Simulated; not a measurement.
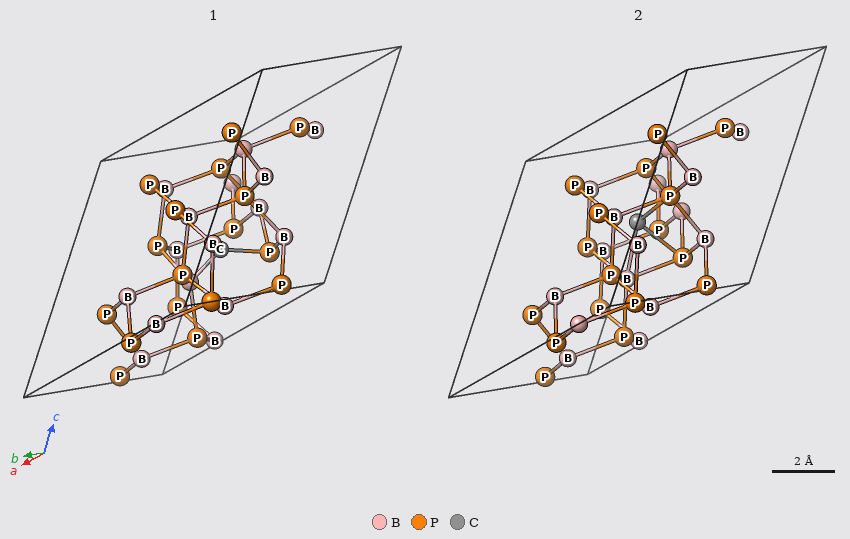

Two geometries of a defect cell of composition B$_{16}$P$_{16}$C, drawn at one scale. One is the start of a relaxation, the other its converged end. The picture is a ball-and-stick view of the cell of the calculation (origin shifted), seen from a free direction.

Level of theory: DFT PBE, scalar-relativistic, plane waves, PAW. Set-up: plane-wave cutoff 420 eV; k-point mesh 2 × 2 × 2; occupations gaussian; smearing width 0.02 eV; mesh shifted by (0.5, 0.5, 0.5); no spin polarisation; atoms relaxed in a fixed cell; force threshold 0.02 eV/Å; at most 60 steps.

> Which one is relaxed?

Structure 1 is the relaxed one. Case: C interstitial, charge +0, atoms relaxed. The atom that moves furthest is the C atom (1.03 Å roughly along [0 −1 −1]). Largest moves by element: C 1.03 Å, P 0.43 Å, B 0.40 Å. The cell doesn't change. Some distances before and after: C–P 2.502 → 3.373 Å, B–P 1.986 → 2.805 Å, B–C 2.037 → 2.746 Å, C–P 2.114 → 2.783 Å. Near contacts open, among them: C–P (2.11 → 2.78 Å). Among the angles between lasting bonds that change: B–C–P 58.8° → 127.3°, P–B–C 172.0° → 127.9°, B–P–C 168.2° → 124.2°. After 12 accepted moves (13 points after the start) the energy has fallen by 3.052 eV per cell of the calculation. Largest force component: 0.77 eV/Å at the start, 0.009 eV/Å at the end. The line search rejected the trial step at point 9 of the run, counted from 0. Cost: 84 s on 4 threads of Intel(R) Xeon(R) Platinum 8488C (Sapphire Rapids), on a shared host, peak memory 1.1 GiB.

Limits of the set-up: the periodic images lie only 7.7 Å apart, so the values are limited by the cell's size.
